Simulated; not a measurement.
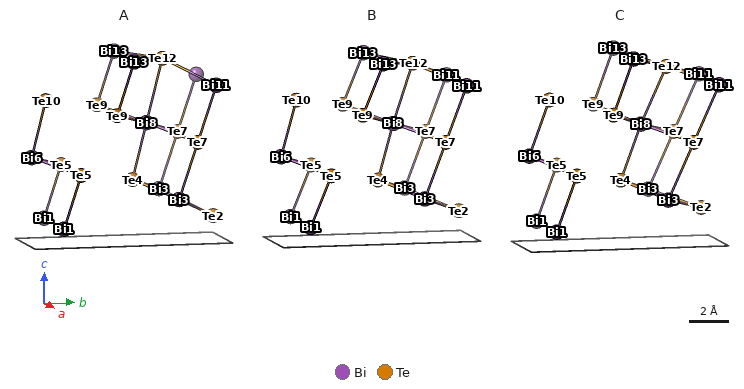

3 geometries from one relaxation of a slab of composition Bi$_{6}$Te$_{7}$ (cut from the R-3m phase), in shuffled order. The picture is a ball-and-stick view of the cell of the calculation, outlined in the plane, without the vacuum, seen slightly off an axis.

Case: (0 1 2) slab, atoms relaxed. The slab is the (0 1 2) face of Bi2Te3.

Level of theory: DFT PBEsol, scalar-relativistic, plane waves, PAW. Set-up: plane-wave cutoff 420 eV; k-point mesh 8 × 4 × 1; occupations gaussian; smearing width 0.05 eV; no spin polarisation; dipole correction; atoms relaxed in a fixed cell; force threshold 0.02 eV/Å; at most 60 steps.

Question: Put them in the order of the run, from the start to the converged end.

Answer: C, B, A. They are steps 0, 3, 8, at +0.539 eV per cell of the calculation, +52.1 meV per cell of the calculation relative to the last. Over 7 accepted moves (8 points after the start) the energy falls by 0.539 eV per cell of the calculation. Largest force component: 1.1 eV/Å at the start, 0.015 eV/Å at the end. The line search rejected the trial step at point 6 of the run, counted from 0. The largest moves, 0.60 Å, are those of Te2 and Te12. Te2 goes at 44° to the normal (−c side). Largest moves by element: Te 0.60 Å, Bi 0.36 Å. The cell stays as it was. Near-neighbour distances that change, for instance: Bi1–Te2 3.235 → 2.984 Å, Bi11–Te12 3.235 → 3.407 Å, Bi1–Te5 3.061 → 2.892 Å, Bi3–Te7 3.235 → 3.087 Å. Among the angles between lasting bonds that change: Bi11–Te12–Bi13 180.0° → 162.2°, Bi8–Te12–Bi11 94.8° → 80.2°, Te7–Bi11–Te12 85.2° → 96.5°. The run took 24 min on 2 threads of Arm Neoverse V1 (shared host), peak memory 2.6 GiB.
